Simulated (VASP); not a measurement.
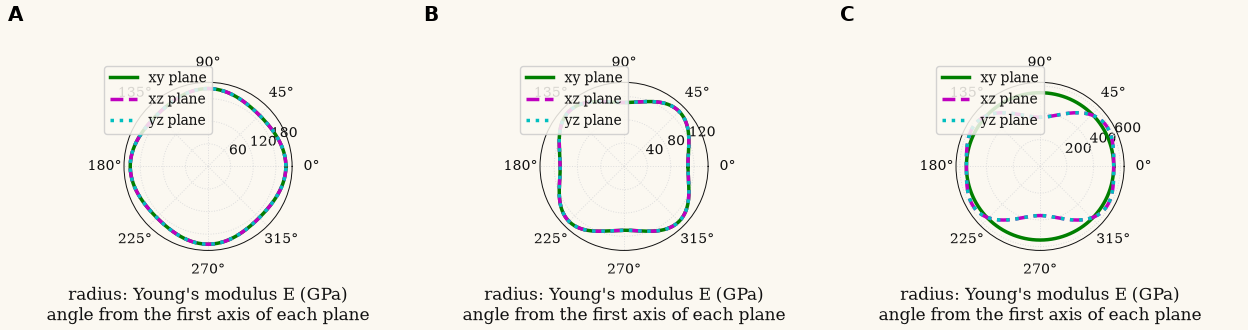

Each panel shows the Young's modulus as a function of direction in the xy, xz and yz planes for one of these solids: CaO, Fm-3m (No. 225), 13.6 Å³/atom; LiF, Fm-3m (No. 225), 8.0 Å³/atom; NbB₂, P6/mmm (No. 191), 9.1 Å³/atom.

Computed with VASP 6.6.1: plane-wave DFT, no spin polarisation; elastic constants in Voigt order on the axes of the given cell. Level: PBEsol.

Which panel belongs to which solid?

Answer. A is CaO (E along x, y, z: 207, 207, 207 GPa); B is LiF (E along x, y, z: 110, 110, 110 GPa); C is NbB₂ (E along x, y, z: 551, 551, 368 GPa).

Run times: 3 timed runs behind this (inputs of 2 to 3 atoms) took 6.8 to 30 min of wall time each, on 1 to 4 MPI ranks of various Intel Xeon processors. The hosts were shared with other jobs.
